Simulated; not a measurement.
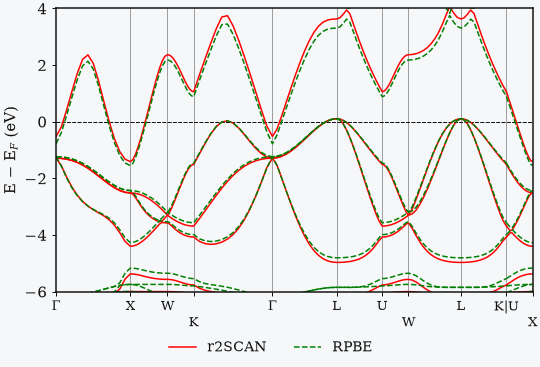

Band structures of rocksalt HgS, space group Fm-3m, 2 atoms in the primitive cell (cubic a = 5.582 Å), by two methods on the same cell. Each is counted from its own Fermi level.

**How do the methods compare?**

Both give a metal. Levels within 1 eV of the Fermi level differ by 0.06 eV on average and by 0.26 eV at most (at Γ).

Settings. r2SCAN: built-in PAW, no spin polarisation, no spin-orbit coupling, 8×8×8 k mesh, 500 eV cutoff, Fermi-Dirac smearing of 0.05 eV. RPBE: built-in PAW, no spin polarisation, no spin-orbit coupling, 8×8×8 k mesh, 420 eV cutoff, Fermi-Dirac smearing of 0.05 eV.

Spin-orbit coupling is left out, which matters for Hg. The PAW data sets were made with another functional. The usual form of HgS is cinnabar.

Wall-clock times with 2 atoms in the input: RPBE band structure, 2.6 s on 2 threads of Arm Neoverse V1; r2SCAN band structure, 4.2 s on 2 threads of Arm Neoverse V2. Each time covers all that its run computed. The hosts were shared, and the program was a development build.
